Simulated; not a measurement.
One cell, run at 8 values of the k-point mesh.
System: Ti₃Nb (Pm-3m, 4 atoms in the cell).
Method: DFT r2SCAN, scalar-relativistic, plane waves, PAW; cutoff 500 eV, Gaussian smearing of 0.1 eV.
ΔE is the free energy less its value at the densest setting, 14×14×14.
Dashed lines or grey bands mark the tolerance: 1 meV/atom.
On logarithmic panels, open markers lie below the reference value and filled ones above.
Values: 1×1×1, 2×2×2, 4×4×4, 6×6×6, 8×8×8, 10×10×10, 12×12×12 and 14×14×14.

> How do the results converge (to 1 meV/atom)?

The free energy is within 1 meV/atom of the densest setting's value from 12×12×12 on. The agreement at 8×8×8 is by chance. It is off by 2900 meV/atom at 1×1×1, 2.2 meV/atom at 6×6×6 and 1.6 meV/atom at 10×10×10. The system is metallic at this level, and the Fermi surface makes the k-point sum converge slowly and unevenly.

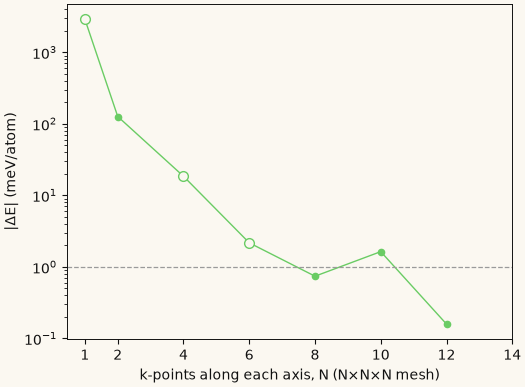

Cost: 8 timed runs behind this (r2SCAN single point; inputs of 4 atoms) needed 1 to 16 s of wall time each (median 4.2 s), on 2 threads (processor not recorded). The program was a development build.
